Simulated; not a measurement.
CdS (slab)

Input file:

```
crystal:
  lattice:
    - [8.2750818144, 0.0, 0.0]
    - [-4.1375409072, 7.1664310697, 0.0]
    - [0.0, 0.0, 25.1196600052]
  atoms:
    - { symbol: S, position: [0.5, 0.0, 0.3184756481] }
    - { symbol: S, position: [0.5, 0.5, 0.3184756481] }
    - { symbol: S, position: [0.0, 0.0, 0.3184756481] }
    - { symbol: S, position: [0.0, 0.5, 0.3184756481] }
    - { symbol: Cd, position: [0.1666666667, 0.8333333333, 0.3520976] }
    - { symbol: Cd, position: [0.1666666667, 0.3333333333, 0.3520976] }
    - { symbol: Cd, position: [0.6666666667, 0.8333333333, 0.3520976] }
    - { symbol: Cd, position: [0.6666666667, 0.3333333333, 0.3520976] }
    - { symbol: S, position: [0.6501154037, 0.8194354611, 0.4693387562] }
    - { symbol: S, position: [0.6640802682, 0.3315570686, 0.458326048] }
    - { symbol: S, position: [0.1849761345, 0.8292158849, 0.4669169772] }
    - { symbol: S, position: [0.1758300206, 0.3556452404, 0.46947111] }
    - { symbol: Cd, position: [0.3322270816, 0.6641207942, 0.419783237] }
    - { symbol: Cd, position: [0.3200836109, 0.1649703007, 0.4594098938] }
    - { symbol: Cd, position: [0.8483110792, 0.6730315372, 0.4622702993] }
    - { symbol: Cd, position: [0.8386363136, 0.164251151, 0.4638037721] }
basis:
  ecutwfc: 420
kpoints:
  mp_grid: { grid: [2, 2, 1] }
hamiltonian:
  xc: pbe
  dispersion: d3bj
scf:
  occupations: { method: gaussian, width: 0.05 }
output:
  forces: true
  eigenvalues: true
  write_density: true
  volumetric_format: npy
efield:
  axis: 3
  dipole_correction: true
  ramp_width: 0.04
```

Launched as:

```sh
dft run input.yaml --threads 4 --pin off --max-ram 10240MiB --backend cpu --events-out ev --progress --plain --runs-dir out
```

Not relaxed (largest force 0.9 eV/Å).

All numbers below come from an electronic-structure code, DFT PBE+D3(BJ), scalar-relativistic, plane waves, PAW.

What can the converged valence pseudo-density tell about the bonding?

Answer. Cd–S (2.45 Å): ρ is about 0.48 e/Å³ halfway.
Cd–S (2.53 Å): ρ at the midpoint is about 0.41 e/Å³.
Cd–S (2.67 Å): ρ is about 0.32 e/Å³ halfway.

Metal or insulator at this level of theory?

Answer. It is gapped, with a Kohn–Sham gap of 0.68 eV at the computed k-points (the band edges may lie off the mesh, which would make the gap smaller).

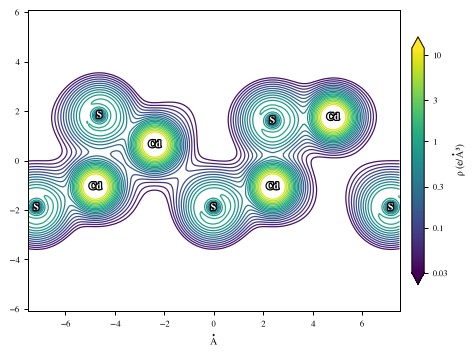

Computed valence pseudo-density on the (110) plane of the calculation cell, a cut from vacuum to vacuum. 

The density is the valence pseudo-density of a PAW calculation; it isn't the true density close to the nuclei.

Cost: the PBE+D3(BJ) single point behind this (16 atoms in its input) took 15 s (wall time) on 4 threads of Arm Neoverse V1, with a peak memory of 3.3 GiB. The host was shared, so the time is rough. The program was a development build.
